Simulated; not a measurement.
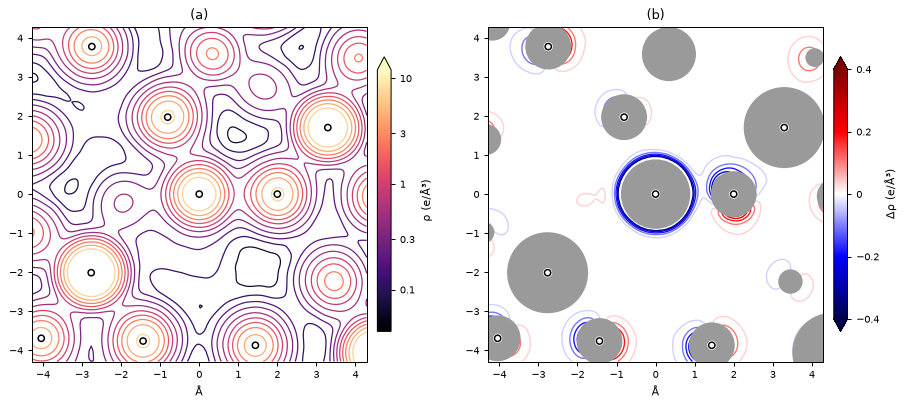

A point defect in HfO2, in a 48-site supercell (relaxed): (a) valence pseudo-density and (b) its difference from the perfect crystal, on a plane through the defect site (centre) and two of its neighbours; periodic copies of the defect may show near the edges. Circles mark nuclei; grey discs cover the cores in (b).

Host space group P2_12_12; k mesh 2×2×2, Gaussian smearing of 0.05 eV; spin-polarised. The host cell comes from a database of computed structures, not from a measurement. Periodic copies of the defect are only 8.7 Å apart, so its states may overlap. The defect started at one place with small seeded moments; other sites and spin states weren't tried.

Theory: DFT PBE, scalar-relativistic, plane waves, PAW.

> Which defect is it: Sn on a hafnium site, a hafnium vacancy or interstitial H?

Sn on a hafnium site: the site holds an atom whose density differs from that of its host twins. Counted by group, the number of valence electrons is unchanged (the map also holds the semicore shells that the PAW files keep).

Run times: 3.1 min (neutral defect) and 16 s (perfect supercell), on 4 threads of Intel(R) Xeon(R) Platinum 8488C (Sapphire Rapids), with other jobs on the host.
